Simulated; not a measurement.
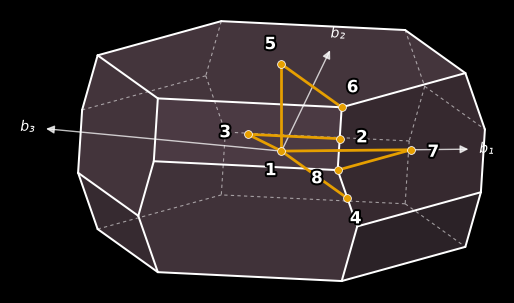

The first Brillouin zone of a rhombohedral lattice (hR; extended symbol hR1) is drawn with its special points numbered. Crystal: Ga2AsP, the geometry relaxed with DFT, r2SCAN+rVV10, plane waves, PAW. Symmetry computed with spglib at a tolerance of 0.002 Å; standard conventional cell.

a = 3.654 Å, b = 3.654 Å, c = 18.307 Å, α = 90.00°, β = 90.00°, γ = 120.00°.

Labels and path follow the convention of Hinuma et al. (2017), as computed by seekpath; the arrows show the directions of the reciprocal primitive vectors b₁, b₂, b₃, in which coordinates are given.

Q: Give the label and coordinates of each numbered point.

A:
```csv
no.,label,coordinates
1,Γ,"(0, 0, 0)"
2,S₂,"(0.657, 0, 0.343)"
3,F,"(1/2, 0, 1/2)"
4,S₀,"(0.343, −0.343, 0)"
5,T,"(1/2, 1/2, 1/2)"
6,H₂,"(0.813, 0.187, 1/2)"
7,L,"(1/2, 0, 0)"
8,H₀,"(1/2, −0.187, 0.187)"
```

Time and hardware: the r2SCAN+rVV10 relaxation behind this (4 atoms in its input) took 49 s of wall time on 2 threads of AMD EPYC 7R13 (Zen 3), with a peak memory of 0.88 GiB. The host was shared with other jobs. The program was a development build.
